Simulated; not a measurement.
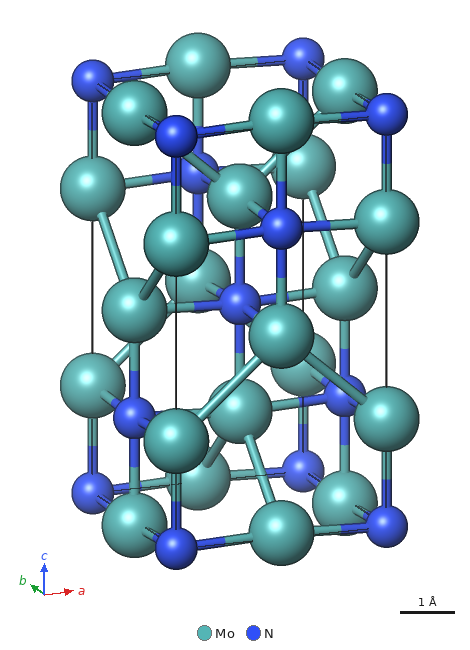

A ball-and-stick rendering, viewed slightly off an axis. The lines enclose the conventional unit cell; boundary atoms appear with their images. Cell: a = 4.25 Å, b = 4.25 Å, c = 8.03 Å, α = 90.00°, β = 90.00°, γ = 90.00°.

Origin of the cell: a structure as deposited in the Crystallography Open Database. Earlier steps of the study may have refined or changed the cell and positions. A calculation with the program used it as input.

Q: Describe the crystal.

A: Its composition is Mo$_{2}$N. It belongs to space group I4_1/amd (No. 141) and has a body-centred tetragonal lattice. Counting shared atoms by their share gives 8 Mo, 4 N, or 12 atoms. Taking every contact within bonding distance, one finds Mo 5 and N 6. Not all metal-metal contacts are counted.

Run with DFT r2SCAN, scalar-relativistic, plane waves, PAW and these settings: plane waves up to 500 eV, k-points about 0.17 Å⁻¹ apart, Gaussian smearing of 0.1 eV, no spin polarisation.

Q: Is the electronic structure metallic or gapped?

A: A metal: bands cross the Fermi level.

Q: Predict the Bader charges.

A: Mo +0.79 e; N -1.57 e.

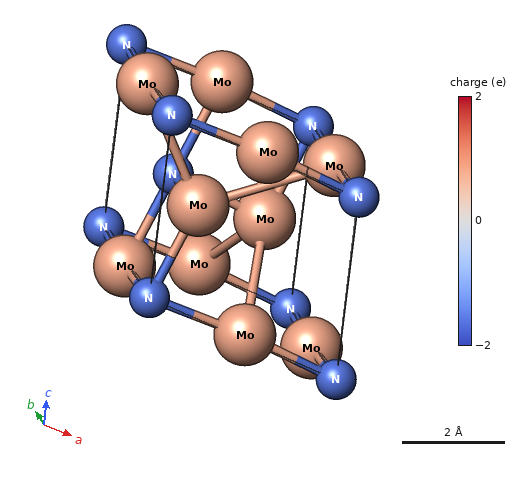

The atoms coloured by those charges. The run's cell of 6 atoms is drawn in a reduced setting, so axes and origin can differ from the first picture.

Q: Does this geometry sit at a stationary point of the energy?

A: No. The largest force is 0.15 eV/Å, on Mo. The pressure is -3.1 GPa, so the cell would contract.

The r2SCAN single point behind this (6 atoms in its input) took 2.9 min of wall time on one thread of Intel Xeon Platinum 8488C (Sapphire Rapids), with a peak memory of 1.2 GiB. The command was `dft run input.yaml --threads 1 --pin off --max-ram 2560MiB --backend cpu --events-out ev --progress --plain --runs-dir out`. The host was shared, so the time is rough. The program was a development build.
